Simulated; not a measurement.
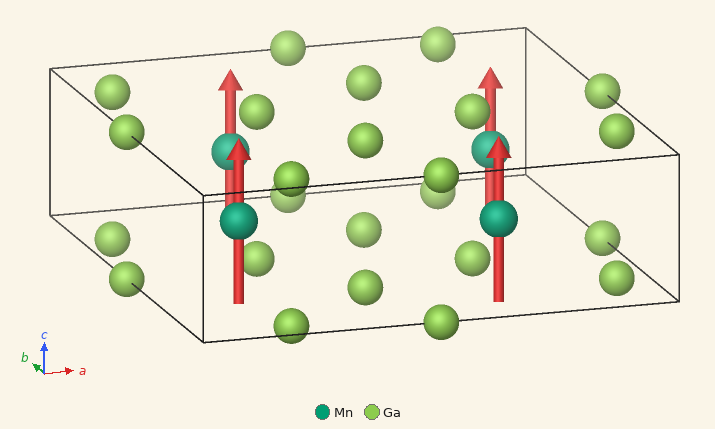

Spheres-only model, viewed slightly off an axis. The frame is the simulation cell; atoms at its boundary are shown with their periodic copies. Arrows are the site magnetic moments above 0.25 μB; longer means larger, and red and blue are up and down (without spin-orbit coupling the axis itself is arbitrary).

This is the state reached for Mn$_{2}$Ga$_{5}$. The numbers come from DFT PBE, scalar-relativistic, plane waves, PAW, using plane waves to 420 eV, a 4×4×14 k-point grid, Gaussian smearing of 0.1 eV, collinear spins.

Which kind of magnetic order is this?

Ferromagnetic (within this cell). Site moments: 4 Mn +2.3 μB. The net spin moment of the whole cell is 8.7 μB, including what lies between the atoms and on sites without an arrow.

The structure was taken from a measured structure from the Crystallography Open Database. The final geometry of a relaxation with the program, DFT PBE, scalar-relativistic, plane waves, PAW is shown.

A run of the PBE cell relaxation behind this (14 atoms in its input) took 11 min on one thread of Intel Xeon 6975P-C (Granite Rapids), with a peak memory of 1.9 GiB. The host was shared, so the time is rough. The program was a development build.
